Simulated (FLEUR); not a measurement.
## Energy of PtSe$_{2}$ along an even scaling of the cell

System: PtSe$_{2}$ (P-3m1, 3 atoms in the cell).
Method: Kohn-Sham DFT of a periodic cell, PBE, all-electron, no spin polarisation (FLEUR MaX-R8.1 (later development tree)).

The 5 runs differ only in the geometry, by an even scaling of the cell at fixed fractional positions. The structure derives from an entry of the Crystallography Open Database.

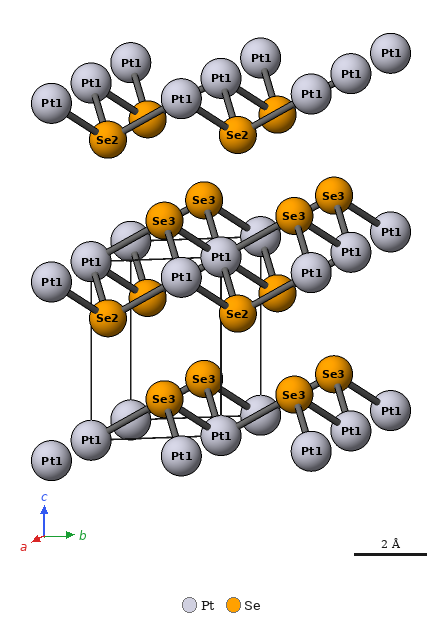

Figure 1. The structure of run 3 (ball-and-stick view of the cell of the calculation, repeated 2 × 2 × 2, seen slightly off an axis; atoms are numbered from 1 in the order of the input).

## Input of run 3
```
<?xml version="1.0" encoding="UTF-8" standalone="no"?>
<fleurInput fleurInputVersion="0.39">
   <comment>
      PtSe2                                                                                               
   </comment>
   <calculationSetup>
      <cutoffs Kmax="4.5" Gmax="22.5" GmaxXC="22.5" numbands="0"/>
      <scfLoop itmax="60" minDistance="0.00001" maxIterBroyd="15" imix="Anderson" alpha="0.05" precondParam="0.0" spinf="2.0" sdNocoIR="T"/>
      <coreElectrons ctail="T" frcor="F" kcrel="0" coretail_lmax="0"/>
      <xcFunctional name="pbe" relativisticCorrections="F"/>
      <magnetism jspins="1"/>
      <soc l_soc="F" theta="0.0" phi="0.0" spav="F"/>
      <expertModes spex="0" secvar="F"/>
      <geometryOptimization l_f="F" forcealpha="1.0" forcemix="BFGS" epsdisp="0.00001" epsforce="0.00001"/>
      <ldaU l_linMix="F" mixParam="0.05" spinf="1.0"/>
   </calculationSetup>
   <cell>
      <bzIntegration valenceElectrons="50.0" mode="hist" fermiSmearingEnergy="0.00183747">
         <kPointListSelection listName="default-1"/>
         <!-- k-points included here -->
         <xi:include xmlns:xi="http://www.w3.org/2001/XInclude" href="kpts.xml"> </xi:include>
      </bzIntegration>
      <!-- symmetry operations included here -->
      <xi:include xmlns:xi="http://www.w3.org/2001/XInclude" href="sym.xml"> </xi:include>
      <bulkLattice scale="1.0000000000">
         <bravaisMatrix>
            <row-1>    7.0373400880104002     0.0000000000000000     0.0000000000000000</row-1>
            <row-2>   -3.5186700440052001     6.0945152913003797     0.0000000000000000</row-2>
            <row-3>    0.0000000000000000     0.0000000000000000     9.5657936427252004</row-3>
         </bravaisMatrix>
      </bulkLattice>
   </cell>
   <atomSpecies>
      <species name="Platinum (Pt)" element="Pt" atomicNumber="78">
         <mtSphere radius="2.39" gridPoints="813" logIncrement="0.016"/>
         <atomicCutoffs lmax="9" lnonsphr="7"/>
         <electronConfig flipSpins="F">
            <coreConfig>(1s1/2) (2s1/2) (2p1/2) (2p3/2) (3s1/2) (3p1/2) (3p3/2) (4s1/2) (3d3/2) (3d5/2) (4p1/2) (4p3/2) (4d3/2) (4d5/2) (4f5/2) (4f7/2)</coreConfig>
            <valenceConfig>(5s1/2) (5p1/2) (5p3/2) (6s1/2) (5d3/2) (5d5/2)</valenceConfig>
            <stateOccupation state="(6s1/2)" spinUp="0.500000" spinDown="0.500000"/>
            <stateOccupation state="(5d3/2)" spinUp="1.800000" spinDown="1.800000"/>
            <stateOccupation state="(5d5/2)" spinUp="2.700000" spinDown="2.700000"/>
         </electronConfig>
         <energyParameters s="6" p="6" d="5" f="5"/>
         <lo type="SCLO" l="0" n="5" eDeriv="0"/>
         <lo type="SCLO" l="1" n="5" eDeriv="0"/>
         <lo type="SCLO" l="1" n="5" eDeriv="1"/>
         <lo type="SCLO" l="2" n="5" eDeriv="2"/>
         <lo type="SCLO" l="3" n="5" eDeriv="2"/>
      </species>
      <species name="Selenium (Se)" element="Se" atomicNumber="34">
         <mtSphere radius="1.85" gridPoints="629" logIncrement="0.019"/>
         <atomicCutoffs lmax="7" lnonsphr="5"/>
         <electronConfig flipSpins="F">
            <coreConfig>(1s1/2) (2s1/2) (2p1/2) (2p3/2) (3s1/2) (3p1/2) (3p3/2)</coreConfig>
            <valenceConfig>(3d3/2) (3d5/2) (4s1/2) (4p1/2) (4p3/2)</valenceConfig>
            <stateOccupation state="(4p1/2)" spinUp="0.666667" spinDown="0.666667"/>
            <stateOccupation state="(4p3/2)" spinUp="1.333333" spinDown="1.333333"/>
         </electronConfig>
         <energyParameters s="4" p="4" d="4" f="4"/>
         <lo type="SCLO" l="2" n="3" eDeriv="0"/>
         <lo type="SCLO" l="0" n="4" eDeriv="2"/>
         <lo type="SCLO" l="1" n="4" eDeriv="2"/>
         <lo type="SCLO" l="3" n="4" eDeriv="2"/>
      </species>
   </atomSpecies>
   <atomGroups>
      <atomGroup species="Platinum (Pt)">
         <relPos label="                   1">.0000000000 .0000000000 .0000000000</relPos>
         <force calculate="T" relaxXYZ="TTT"/>
      </atomGroup>
      <atomGroup species="Selenium (Se)">
         <relPos label="                   2">-1.000/3.000 1.000/3.000 -1.000/4.000</relPos>
         <relPos label="                   3">1.000/3.000 -1.000/3.000 1.000/4.000</relPos>
         <force calculate="T" relaxXYZ="TTT"/>
      </atomGroup>
   </atomGroups>
   <output dos="F" band="F" slice="F">
      <checks vchk="F" cdinf="F"/>
      <bandDOS minEnergy="-.5*Htr" maxEnergy="0.5*Htr" sigma="0.015" storeEVData="T"/>
      <vacuumDOS vacdos="F" integ="F" star="F" nstars="0" locx1="0.0" locy1="0.0" locx2="0.0" locy2="0.0" nstm="0" tworkf="0.0"/>
      <unfoldingBand unfoldBand="F" supercellX="1" supercellY="1" supercellZ="1"/>
      <plotting iplot="0" polar="F">
         <plot TwoD="T" vec1="  1.0  0.0  0.0" vec2="  0.0  1.0  0.0" vec3="  0.0  0.0  1.0" zero="  0.0  0.0  0.0" file="plot"/>
      </plotting>
      <chargeDensitySlicing numkpt="0" minEigenval="0.0" maxEigenval="0.0" nnne="0" pallst="F"/>
      <specialOutput eonly="F"/>
      <moessbauerParams electricFieldGradient="T" isomerShift="T" coreHyperfine="T" valenceHyperfine="T"/>
      <magneticCircularDichroism mcd="F" energyLo="-10.0" energyUp="0.0"/>
   </output>
  <!-- We include the file relax.xml here to enable relaxations (see documentation) -->
  <xi:include xmlns:xi="http://www.w3.org/2001/XInclude" href="relax.xml"> <xi:fallback/> </xi:include>
</fleurInput>
```

Command:
```bash
inpgen -f crystal.txt -profile moderate; fleur_MPI
```

Lattice vectors (Å) and fractional positions of run 3:
```
   3.724000    0.000000    0.000000
  -1.862000    3.225079    0.000000
   0.000000    0.000000    5.062000
Pt  0.000000  0.000000  0.000000
Se  0.666667  0.333333  0.750000
Se  0.333333  0.666667  0.250000
```

Run 4 has the same physical settings and fractional positions; its lattice vectors (Å) are:
```
   3.773006    0.000000    0.000000
  -1.886503    3.267519    0.000000
   0.000000    0.000000    5.128613
```

## Results, with one run withheld

| run | volume per atom (Å³) | free energy per atom, from the lowest run given (meV) |
| --- | --- | --- |
| 1 | 19.049 | 117.32 |
| 2 | 19.455 | 77.88 |
| 3 | 20.265 | 25.19 |
| 4 | 21.076 | ? |
| 5 | 21.481 | 0.00 |

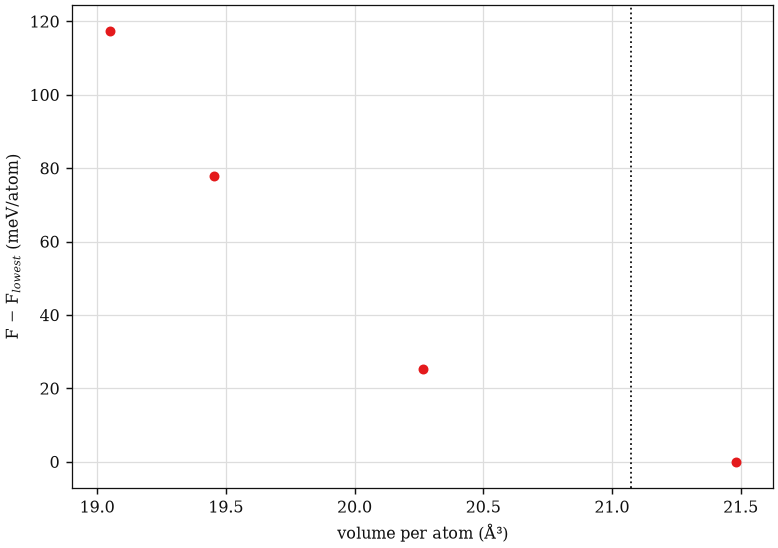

Figure 2. Free energy per atom of the runs given; the dotted line marks run 4.

Estimate the energy of run 4 from the others.

A quadratic polynomial in V^(−2/3) (the Birch–Murnaghan form), fitted to the 4 runs given, misses them by at most 0.01 meV per atom. With x = V^(−2/3) − 0.13560 Å⁻², it reads F = 37.361 + 12542 x + 1.0511e+06 x² (meV per atom). At run 4 it gives 2.09 meV per atom, and the run itself gives 2.00. The fit has its minimum at 21.425 Å³ per atom, where V d²F/dV² gives 117 GPa. Cell shape and fractional positions are held, so this is the stiffness under even scaling; the relaxed bulk modulus wasn't computed and can be far lower in a crystal of layers, chains or molecules like this one.

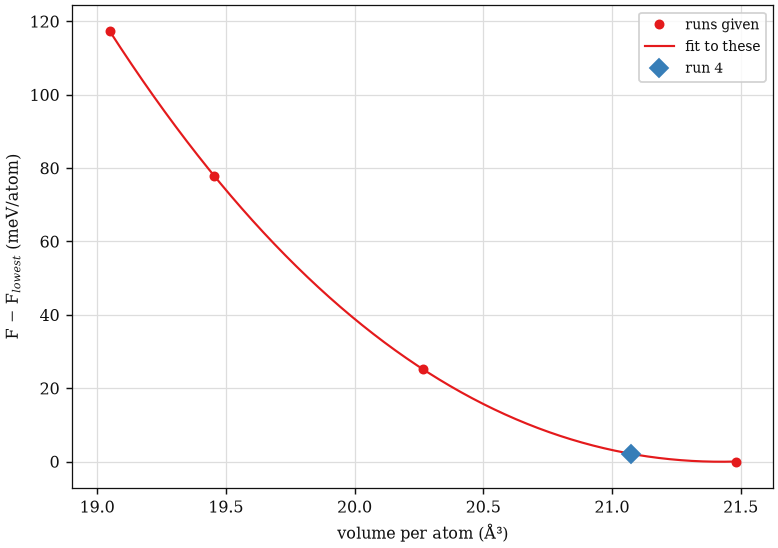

Figure 3. The fit and the withheld run.

## Output (run 4)
```
Welcome to FLEUR        (www.flapw.de)
      MaX-Release 8.1          (www.max-centre.eu)

 ========== k-point set info ==========
 Selected k-point list: default-1
 k-point list type: mesh
 8 x 8 x 5
 Number of k points: 40

 ------------Calculation Setup---------------------------
 Number of MPI-tasks      :            1
 Number of PE/node        :            1
 Number of OMP-threads    :            1
 Most efficient MPI parallelization for:
           1           2           4           5           8          10          20          40
 Additional eigenvalue parallelization possible
 Number of basis functions:          778
 Approximate size of matrices (H+S) per k-point:         0.009 GB
 --------------------------------------------------------

 Iteration:     1   Distance:      14.31476103 me/bohr^3

 Iteration:     2   Distance:      12.00173549 me/bohr^3

 Iteration:     3   Distance:       6.02018608 me/bohr^3

 Iteration:     4   Distance:       3.02309596 me/bohr^3

 Iteration:     5   Distance:       1.46219081 me/bohr^3

 Iteration:     6   Distance:       0.46024390 me/bohr^3

 Iteration:     7   Distance:       0.35048261 me/bohr^3

 Iteration:     8   Distance:       0.08634578 me/bohr^3

 Iteration:     9   Distance:       0.02168626 me/bohr^3

 Iteration:    10   Distance:       0.01391442 me/bohr^3

 Iteration:    11   Distance:       0.00208342 me/bohr^3

 Iteration:    12   Distance:       0.00190529 me/bohr^3

 Iteration:    13   Distance:       0.00066356 me/bohr^3

 Iteration:    14   Distance:       0.00011883 me/bohr^3

 Iteration:    15   Distance:       0.00009556 me/bohr^3

 Iteration:    16   Distance:       0.00007979 me/bohr^3

 Iteration:    17   Distance:       0.00005153 me/bohr^3

 Iteration:    18   Distance:       0.00001966 me/bohr^3

 Iteration:    19   Distance:       0.00000359 me/bohr^3

 ********************************************************************
 Run finished successfully
 Stop message:
   all done
 ********************************************************************
```

Notes: Spin–orbit coupling is left out, which matters for Pt.

Cost: 5 timed runs behind this (PBE equation of state; inputs of 3 atoms) took 1.8 to 2.2 min of wall time each (median 1.9 min), on one thread of Arm Neoverse V2. The hosts were shared with other jobs, which can slow a run.
